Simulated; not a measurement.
**Ta: one change and its effect**

System: Ta (I4/mmm, 1 atom in the cell).
Method of the first run: DFT PBE, scalar-relativistic, plane waves, PAW, no spin polarisation.

The structure derives from an entry of the Crystallography Open Database. Text and figures count atoms from 1; the logs count them from 0 in places.

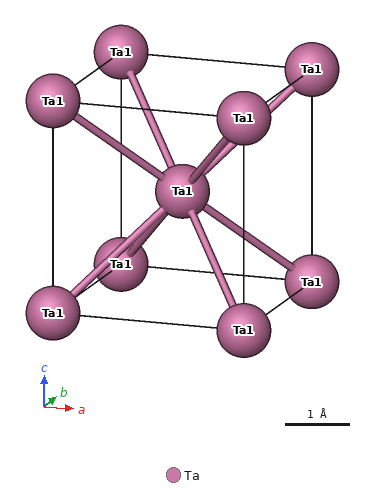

**Figure 1.** The structure (ball-and-stick view of the cell 2 times as large as that of the calculation, set on its symmetry axes, seen slightly off an axis; atoms are numbered from 1 in the order of the input). An atom can appear more than once, as a periodic image. Near neighbours in the periodic cell (some may lie outside the picture): Ta has 8 Ta at 2.84 Å.

**The input, the first run**
```yaml
crystal:
  lattice:
    - [-1.5930190273, 1.5930190273, 1.7257706129]
    - [1.5930190273, -1.5930190273, 1.7257706129]
    - [1.5930190273, 1.5930190273, -1.7257706129]
  atoms:
    - { symbol: Ta, position: [0.0, 0.0, 0.0] }
basis:
  ecutwfc: 420
kpoints:
  mp_grid: { grid: [26, 26, 26] }
hamiltonian:
  xc: pbe
scf:
  occupations: { method: gaussian, width: 0.15 }
output:
  forces: true
  stress: true
  eigenvalues: true
```

Command:
```bash
dft run input.yaml --threads 2 --pin off --max-ram 5120MiB --backend cpu --events-out ev --progress --plain --runs-dir out
```

Hardware: 2 threads of Intel Xeon @ 2.50GHz (Skylake/Cascade Lake), 189 GiB of memory available, shared host.

**Output, shortened to warnings, some set-up lines, iterations and results (the first run)**
```
Basis set: ecut = 420 eV, 337 PW (Γ), exchange–correlation on 40×40×40 points (8 copies of the dense FFT grid, shifted against one another)
Symmetry: 16 space group operations
k-points: 1330 of 17576
Initial density: superposition of atomic densities (neutral atoms: chi_scale 0, normalization atom), corrected by the library's trained network
[...]
SCF iter   1: F=—  HF=-9932.209539 eV  |F-HF|=—  |Δ(HF+E_count)|=         —  Δρ=2.35e-3  dr2=3.22e-4  ethr=1.77e-3  ⟨swp⟩=5.1  Hψ=80070  notcnv=0
SCF iter   2: F=—  HF=-9932.209356 eV  |F-HF|=—  |Δ(HF+E_count)|=   1.83e-4  Δρ=1.01e-3  dr2=4.21e-5  ethr=2.48e-6  ⟨swp⟩=2.4  Hψ=32718  notcnv=0
SCF iter   3: F=—  HF=-9932.209413 eV  |F-HF|=—  |Δ(HF+E_count)|=   5.66e-5  Δρ=2.31e-4  dr2=1.97e-6  ethr=3.24e-7  ⟨swp⟩=2.3  Hψ=17864  notcnv=0
SCF iter   4: F=-9932.209416 eV  HF=-9932.209416 eV  |F-HF|=1.11e-8  |Δ(HF+E_count)|=   3.50e-6  Δρ=1.85e-5  dr2=3.02e-8  ethr=1.51e-8  ⟨swp⟩=2.8  Hψ=22478  notcnv=0
SCF iter   5: F=-9932.209416 eV  HF=-9932.209416 eV  |F-HF|=1.82e-10  |Δ(HF+E_count)|=   2.75e-9  Δρ=3.83e-6  dr2=1.05e-9  ethr=2.32e-10  ⟨swp⟩=2.1  Hψ=21392  notcnv=0
SCF iter   6: F=-9932.209416 eV  HF=-9932.209416 eV  |F-HF|=1.82e-12  |Δ(HF+E_count)|=  2.62e-10  Δρ=6.25e-7  dr2=2.13e-11  ethr=8.09e-12  ⟨swp⟩=1.8  Hψ=43150  notcnv=0
SCF 1 converged in 6 iterations: F = -9932.209416 eV  dr2 = 2.13e-11
SCF converged after 6 iterations
Free energy (F): -9932.209416 eV
Harris-Foulkes:  -9932.209416 eV  (|F-HF|=1.82e-12)
Internal energy: -9932.195065 eV  (E = F + TS)
E sigma→0 (E₀):  -9932.202241 eV
Entropy (-TS):   -0.014351 eV (-14.351 meV/atom)
Fermi energy:    19.266471 eV
--- Per-component energies (eV) ---
  E_band       = -95.236357
  E_kinetic    = 367.328781
  E_local      = -531.739238  (includes V_loc(G=0)·N_el)
  E_nonlocal   = 15.235019
  E_hartree    = 185.955377
  E_xc         = -218.932595
  E_vxc        = -204.680076  (∫ρ·V_xc dr)
  E_paw        = -8396.883997  (= ΣΔE_a)
  E_vpaw       = -113.291724  (= ΣTr[D̂ρ^β])
  E_aug_tail   = 0.000146  (compensation charges beyond the density's cutoff)
  E_ewald      = -1353.158558
  E_smearing   = -0.014351  (= −TS)
  E_closure    = 0.000000  (closes the sum)
  Σ components = -9932.209416   (vs F -9932.209416, Δ=0.00e0)
--- Forces (eV/Å), atoms counted from 1 ---
  atom   1  Ta    -0.00000000    -0.00000000    -0.00000000
  max |Σ_I F_I| component: 9.86e-32 eV/Å
--- Stress (GPa, compression-positive) ---
       12.709038       0.000000       0.000000
        0.000000      12.709038       0.000000
        0.000000      -0.000000       3.579411
  P = ⅓ Tr σ = 9.6658 GPa (96.658 kbar)
```

For the second run the input was changed thus:
```diff
+  mixing: { algorithm: anderson, beta: 0.001, ndim: 1 }
+  max_iter: 50
```

What does this change do to the results?

Both reach the same energy, so the change doesn't alter the result. The SCF takes 35 iterations against 6. On the same kind of shared host the second run took about 4.8 times as long.

**Output, shortened to warnings, some set-up lines, iterations and results (the second run)**
```
Basis set: ecut = 420 eV, 337 PW (Γ), exchange–correlation on 40×40×40 points (8 copies of the dense FFT grid, shifted against one another)
Symmetry: 16 space group operations
k-points: 1330 of 17576
Initial density: superposition of atomic densities (neutral atoms: chi_scale 0, normalization atom), corrected by the library's trained network
[...]
SCF iter   1: F=—  HF=-9932.209539 eV  |F-HF|=—  |Δ(HF+E_count)|=         —  Δρ=2.35e-3  dr2=3.22e-4  ethr=1.77e-3  ⟨swp⟩=5.1  Hψ=80070  notcnv=0
SCF iter   2: F=—  HF=-9932.209270 eV  |F-HF|=—  |Δ(HF+E_count)|=   2.69e-4  Δρ=2.26e-3  dr2=3.07e-4  ethr=2.48e-6  ⟨swp⟩=2.3  Hψ=31853  notcnv=0
SCF iter   3: F=—  HF=-9932.209270 eV  |F-HF|=—  |Δ(HF+E_count)|=   3.81e-7  Δρ=2.26e-3  dr2=3.05e-4  ethr=2.36e-6  ⟨swp⟩=1.0  Hψ=14350  notcnv=0
SCF iter   4: F=—  HF=-9932.209270 eV  |F-HF|=—  |Δ(HF+E_count)|=   1.30e-7  Δρ=2.26e-3  dr2=3.04e-4  ethr=2.34e-6  ⟨swp⟩=1.0  Hψ=14350  notcnv=0
SCF iter   5: F=—  HF=-9932.209270 eV  |F-HF|=—  |Δ(HF+E_count)|=   7.42e-8  Δρ=2.25e-3  dr2=3.03e-4  ethr=2.34e-6  ⟨swp⟩=1.0  Hψ=14350  notcnv=0
[... 26 lines ...]
SCF iter  32: F=—  HF=-9932.209426 eV  |F-HF|=—  |Δ(HF+E_count)|=   1.50e-4  Δρ=3.19e-4  dr2=1.95e-5  ethr=2.18e-6  ⟨swp⟩=2.6  Hψ=121795  notcnv=0
SCF iter  33: F=—  HF=-9932.209416 eV  |F-HF|=—  |Δ(HF+E_count)|=   9.87e-6  Δρ=2.38e-5  dr2=3.59e-8  ethr=7.69e-10  ⟨swp⟩=4.8  Hψ=78082  notcnv=0
SCF iter  34: F=-9932.209416 eV  HF=-9932.209416 eV  |F-HF|=6.73e-11  |Δ(HF+E_count)|=   3.41e-9  Δρ=1.26e-6  dr2=1.30e-10  ethr=2.76e-10  ⟨swp⟩=2.0  Hψ=48550  notcnv=0
SCF iter  35: F=-9932.209416 eV  HF=-9932.209416 eV  |F-HF|=6.00e-11  |Δ(HF+E_count)|=  7.28e-12  Δρ=1.26e-6  dr2=1.31e-10  ethr=1.00e-12  ⟨swp⟩=1.0  Hψ=52037  notcnv=0
SCF 1 converged in 35 iterations: F = -9932.209416 eV  dr2 = 1.31e-10
SCF converged after 35 iterations
Free energy (F): -9932.209416 eV
Harris-Foulkes:  -9932.209416 eV  (|F-HF|=6.00e-11)
Internal energy: -9932.195065 eV  (E = F + TS)
E sigma→0 (E₀):  -9932.202241 eV
Entropy (-TS):   -0.014351 eV (-14.351 meV/atom)
Fermi energy:    19.266469 eV
--- Per-component energies (eV) ---
  E_band       = -95.236383
  E_kinetic    = 367.328784
  E_local      = -531.739257  (includes V_loc(G=0)·N_el)
  E_nonlocal   = 15.235022
  E_hartree    = 185.955389
  E_xc         = -218.932594
  E_vxc        = -204.680076  (∫ρ·V_xc dr)
  E_paw        = -8396.883997  (= ΣΔE_a)
  E_vpaw       = -113.291727  (= ΣTr[D̂ρ^β])
  E_aug_tail   = 0.000146  (compensation charges beyond the density's cutoff)
  E_ewald      = -1353.158558
  E_smearing   = -0.014351  (= −TS)
  E_closure    = 0.000000  (closes the sum)
  Σ components = -9932.209416   (vs F -9932.209416, Δ=0.00e0)
--- Forces (eV/Å), atoms counted from 1 ---
  atom   1  Ta    -0.00000000    -0.00000000    -0.00000000
  max |Σ_I F_I| component: 8.28e-30 eV/Å
--- Stress (GPa, compression-positive) ---
       12.709008       0.000000       0.000000
        0.000000      12.709008       0.000000
        0.000000       0.000000       3.579353
  P = ⅓ Tr σ = 9.6658 GPa (96.658 kbar)
```

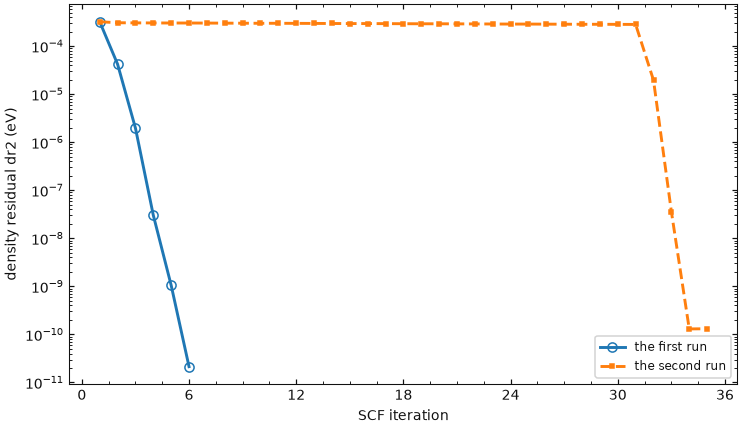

**Figure 2.** Convergence of the two runs: density residual dr2 against the SCF iteration. The first run takes 6 iterations in all, and the second run takes 35.

**The two runs side by side**

```csv
quantity,the first run,the second run
outcome,converged,converged
free energy per atom (eV),−9932.2094,−9932.2094
"energy per atom, smearing taken to zero (eV)",−9932.2022,−9932.2022
gap on the mesh (eV),0.00,0.00
pressure (GPa),9.67,9.67
largest force (eV/Å),0.000,0.000
SCF iterations,6,35
irreducible k-points,1330,1330
plane waves at Γ,337,337
wall time (shared host),14 s,68 s
```

For the first run: Spin–orbit coupling is left out, which matters for Ta. For the second run: The input was spoiled on purpose: mixing far too weak (`scf.mixing`). It hardly changed the energy here: the run converged to that of the sound run within 1 meV per atom.
